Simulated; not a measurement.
Input

```
crystal:
  lattice:
    - [3.61973778, 0.0, 0.0]
    - [0.0, 4.11929166, 0.0]
    - [0.0, 0.0, 9.02238691]
  atoms:
    - { symbol: Zr, position: [0.5, 0.0, 0.9019942] }
    - { symbol: Zr, position: [0.0, 0.5, 0.0980058] }
    - { symbol: Br, position: [0.5, 0.5, 0.32985968] }
    - { symbol: Br, position: [0.0, 0.0, 0.67014032] }
    - { symbol: "N", position: [0.5, 0.5, 0.96948779] }
    - { symbol: "N", position: [0.0, 0.0, 0.03051221] }
hamiltonian:
  xc: pbe
  pseudopotentials: { kind: paw }
kpoints:
  mp_grid: { grid: [7, 7, 3] }
scf:
  occupations: { method: fermi_dirac, width: 0.05 }
output:
  forces: true
  stress: true
  eigenvalues: true
  write_density: true
  write_potential: true
  elf: true
  volumetric_format: npy
```

Run with:

```sh
dft run input.yaml --threads 2 --pin off --max-ram 5120MiB --backend cpu --events-out ev --progress --plain --runs-dir out
```

Below, planes, directions and counts refer to the conventional cell (a = 3.62 Å, b = 4.12 Å, c = 9.02 Å, α = 90.00°, β = 90.00°, γ = 90.00°).

Space group Pmmn; a structure from a database of computed crystals, not necessarily the ambient phase.

Computed with an electronic-structure code, Kohn-Sham DFT of a periodic cell, PBE, built-in PAW.

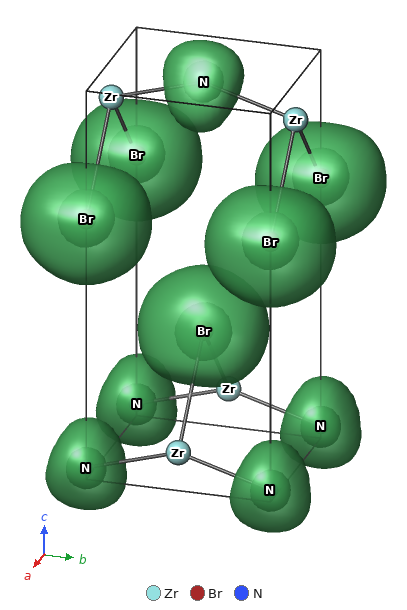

ZrBrN. Isosurface of the electron localisation function at 0.7 (green), seen at an oblique angle. Only the valence region is drawn (cores and ρ < 0.01 e/Å³ removed). Sticks mark near contacts.

**Identify the bonds, lone pairs and shells in this picture.**

The ELF exceeds this value in two regions wrapped around Br (the valence shell of each) and two regions wrapped around N (the valence shell of each), counted in one cell of 6 atoms. Regions shared between cells count once.

Values along the shortest contacts:
Zr–N (2.15 Å): the ELF peaks at about 0.85 in the valence shell of N, 0.6 Å from its nucleus, and drops to about 0.25 between the two atoms: no localised pair shows between them. Zr–Br (2.77 Å): the ELF is about 0.40 at the midpoint.

**Metal or insulator at this level of theory?**

It is gapped, with a Kohn–Sham gap of 1.8 eV on the k-point mesh (the band edges may lie off the mesh, which would make the gap smaller).

The PBE single point behind this (6 atoms in its input) needed 3.8 s of wall time on 2 threads of AMD EPYC 7B13 (Zen 3), with a peak memory of 0.52 GiB. The host was shared, so the time is rough. The program was a development build.
